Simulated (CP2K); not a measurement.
System: MgTe (space group F-43m).

Computed with CP2K 2026.2: DFT in Gaussian orbitals with a plane-wave density, no spin polarisation; energies at scaled volumes of the given cell, shape and fractions fixed, counted from the fit's minimum, third-order Birch-Murnaghan fit. All runs: no spin polarisation.

k mesh 7×7×7; occupations Fermi–Dirac; density cutoff 19050 eV.

Settings that differ: PBEsol: potentials GTH-PBE-with-UZH-TZVP-basis, smearing width 0.05 eV; LDA: potentials GTH-PADE-with-UZH-TZVP-basis, smearing width 0.01 eV.

What does the calculation give for the pressure against volume, with one curve for each functional? The cases: PBEsol; LDA.

The fitted equilibrium volumes, smallest first, are LDA 33.081, PBEsol 34.657 Å³/atom. The fitted bulk moduli, smallest first, are PBEsol 33.4, LDA 36.5 GPa. For PBEsol, the pressure falls from 3.54 GPa at volume 31.74 Å³/atom to −1.00 GPa at 35.79 Å³/atom, and changes sign near 34.67 Å³/atom. For LDA, the pressure falls from 1.65 GPa at volume 31.74 Å³/atom to −2.44 GPa at 35.79 Å³/atom, and changes sign near 33.08 Å³/atom.

PBEsol:
```csv
volume (Å³/atom),pressure (GPa)
31.74,3.54
32.41,2.58
33.09,1.71
33.76,0.92
34.44,0.22
35.11,-0.42
35.79,-1.00
```

LDA:
```csv
volume (Å³/atom),pressure (GPa)
31.74,1.65
32.41,0.78
33.09,-0.01
33.76,-0.71
34.44,-1.35
35.11,-1.92
35.79,-2.44
```

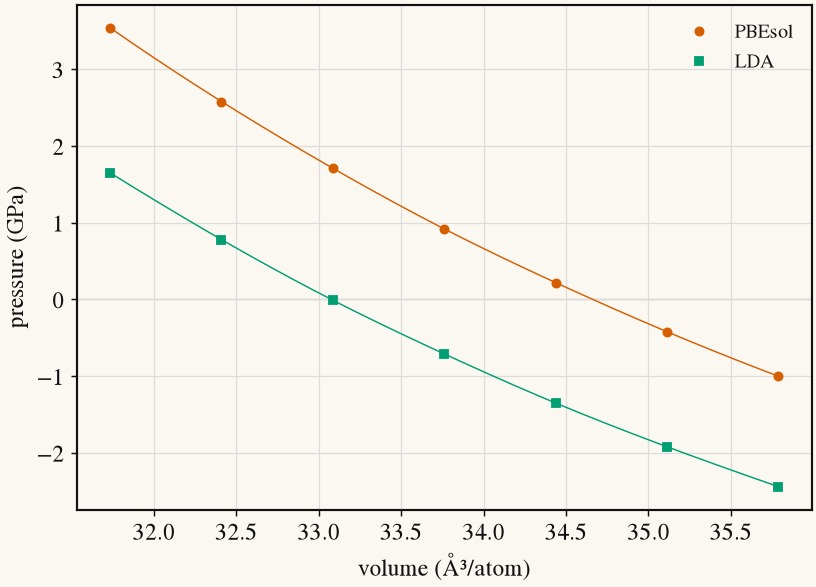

Wall-clock times with 2 atoms in the input: LDA equation of state, 94 s; PBEsol equation of state, 2.3 min. They ran on one thread of Intel Xeon Platinum 8488C (Sapphire Rapids). The times give a sense of scale, and aren't a controlled comparison. The hosts were shared with other jobs, which can slow a run.
